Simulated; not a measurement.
Given this structure:

```yaml
crystal:
  lattice:
    - [10.02871, 0.00000, 0.00000]
    - [0.00000, 10.02871, 0.00000]
    - [0.00000, 0.00000, 10.02871]
  atoms:
    - { symbol: K, position: [0.25000, 0.75000, 0.25000] }
    - { symbol: K, position: [0.25000, 0.25000, 0.25000] }
    - { symbol: K, position: [0.50000, 0.00000, 0.50000] }
    - { symbol: K, position: [0.25000, 0.25000, 0.75000] }
    - { symbol: K, position: [0.25000, 0.75000, 0.75000] }
    - { symbol: K, position: [0.50000, 0.50000, 0.00000] }
    - { symbol: K, position: [0.75000, 0.75000, 0.75000] }
    - { symbol: K, position: [0.75000, 0.25000, 0.75000] }
    - { symbol: K, position: [0.00000, 0.00000, 0.00000] }
    - { symbol: K, position: [0.75000, 0.25000, 0.25000] }
    - { symbol: K, position: [0.75000, 0.75000, 0.25000] }
    - { symbol: K, position: [0.00000, 0.50000, 0.50000] }
```

What crystal do these data define?

The element is potassium. The symmetry is that of Fm-3m (No. 225), on a face-centred cubic lattice. The cell holds twelve atoms. K takes two kinds of site: 8c with four K in a tetrahedral arrangement at 4.34 Å; 4a with eight K in a cubic arrangement at 4.34 Å. The bonds build a three-dimensional framework.

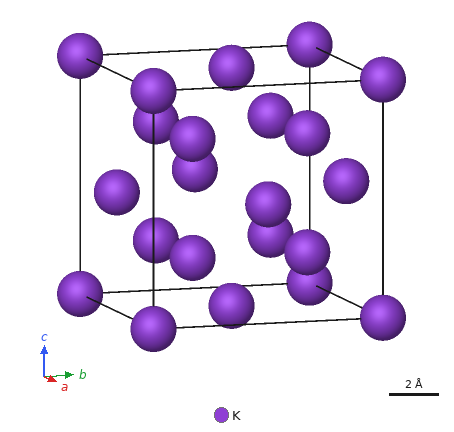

Drawn in the spheres-only manner and seen slightly off an axis. The outline marks the conventional unit cell. Colours: potassium purple.

The structure was taken from a structure based on an entry of the Materials Project. The geometry comes from a coarse first relaxation with DFT PBE, scalar-relativistic, plane waves, PAW.

Run time: the PBE cell relaxation behind this (3 atoms in its input) needed 2.7 s of wall time on 2 threads of Arm Neoverse V2, with a peak memory of 0.41 GiB. Launch command: `dft run input.yaml --threads 2 --pin off --max-ram 5120MiB --backend cpu --events-out ev --progress --plain --runs-dir out`. The host was shared, and the program was a development build.
